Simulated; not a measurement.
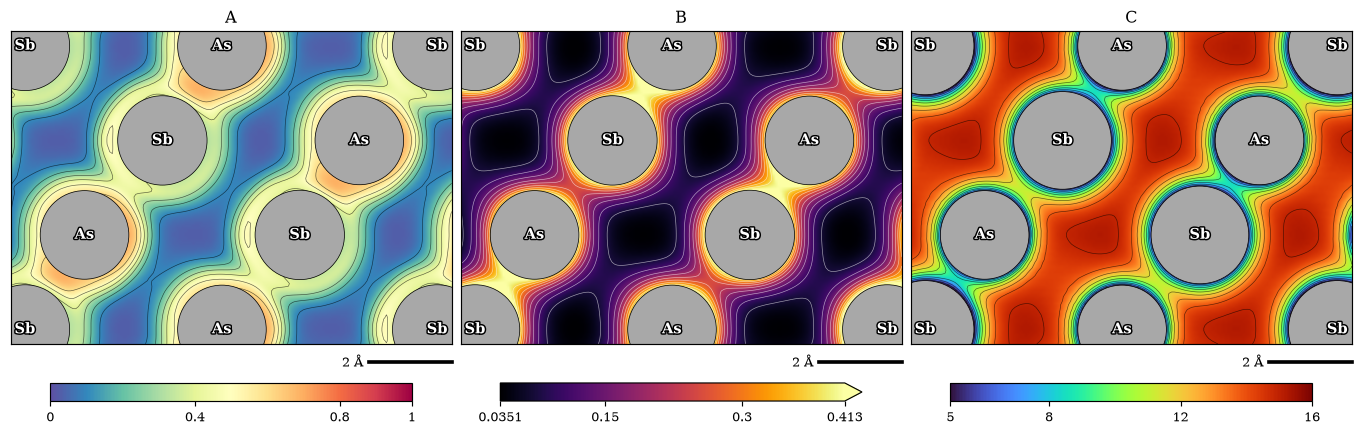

SbAs: 3 fields on the (110) plane of the conventional cell, with unlabelled colour scales. Grey discs cover the atomic cores.

Space group R3m; a structure from a database of computed crystals, not necessarily the ambient phase; changed on purpose from its base cell (volume × 0.91, shape and atoms relaxed); computed pressure about 6 GPa in this cell.

The calculation used an electronic-structure code, DFT PBE+D3(BJ), scalar-relativistic, plane waves, PAW.

Input

```
crystal:
  lattice:
    - [1.9807347073, 1.1435777165, 3.3482055916]
    - [-1.9807347073, 1.1435777165, 3.3482055916]
    - [0.0, -2.287155433, 3.3482055916]
  atoms:
    - { symbol: Sb, position: [0.2371513016, 0.2371513016, 0.2371513016] }
    - { symbol: As, position: [0.7628466984, 0.7628466984, 0.7628466984] }
basis:
  ecutwfc: 420
kpoints:
  mp_grid: { grid: [12, 12, 12] }
hamiltonian:
  xc: pbe
  dispersion: d3bj
scf:
  occupations: { method: gaussian, width: 0.1 }
output:
  forces: true
  stress: true
  eigenvalues: true
  write_density: true
  write_potential: true
  elf: true
  volumetric_format: npy
relax:
  adjacent_minimum: "off"
  f_tol: 0.01
  max_steps: 30
  cell: { stress_tol: 0.1, fix: [volume] }
```

Command:

```sh
dft run input.yaml --threads 1 --pin off --max-ram 2560MiB --backend cpu --events-out ev --progress --plain --runs-dir out
```

Below, planes, directions and counts refer to the conventional cell (a = 3.97 Å, b = 3.97 Å, c = 10.00 Å, α = 90.00°, β = 90.00°, γ = 120.00°).

The fields are those of the relaxed geometry.

**The panels show electron localisation function, electrostatic potential energy of an electron and valence pseudo-density in some order. Assign them.**

Panel A: electron localisation function. Panel B: valence pseudo-density. Panel C: electrostatic potential energy of an electron (low next to the atoms, rising into the space between them). From the grid: Sb–As (2.71 Å): the density is about 0.41 e/Å³ at the midpoint; the ELF peaks at about 0.70 between the atoms. Sb–As (2.97 Å): ρ at the midpoint is about 0.25 e/Å³; the ELF is about 0.45 at the midpoint.

Cost: the PBE+D3(BJ) fixed-volume relaxation behind this (2 atoms in its input) took 72 s of wall time on one thread of Arm Neoverse V2, with a peak memory of 0.54 GiB. The host was shared, so the time is rough. The program was a development build.
